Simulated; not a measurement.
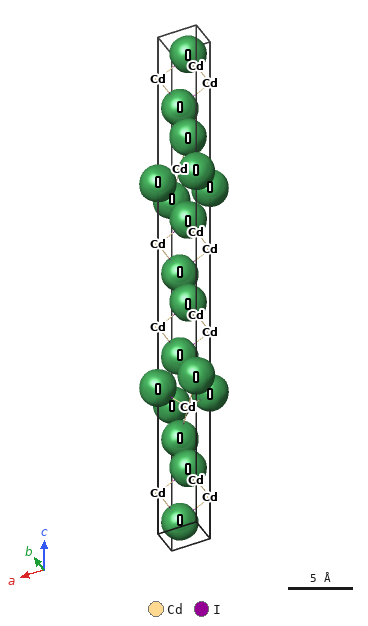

Figure. CdI2. Isosurface of the electron localisation function at 0.65 (green), seen at an oblique angle. Only the valence region is drawn (cores and ρ < 0.01 e/Å³ removed). Sticks mark near contacts.

Space group P-3m1; a cell that goes back to a database of computed crystals (as listed there, or changed since), not necessarily the ambient phase; started from the database structure prototype, which need not be the ambient phase.

Computed with DFT, PBE with spin-orbit coupling, plane waves, PAW.

**What do the ELF domains correspond to?**

At this value the surface marks out twelve regions wrapped around I (the valence shell of each), counted in one cell of 18 atoms. Any copies at cell faces, edges or corners count once. Profiles from the grid: Cd–I (2.99 Å): the ELF is about 0.45 at the midpoint and 0.15 at its lowest between the atoms.

**Does the calculation give a band gap?**

It is gapped, with a Kohn–Sham gap of 2.0 eV on the k-point mesh (the band edges may lie off the mesh, which would make the gap smaller).

The run behind this (18 atoms in its input) took 24 s on one NVIDIA H100 GPU, with 2 threads of AMD EPYC 7R13 (Zen 3). The host was shared, so the time is rough. The program was a development build.
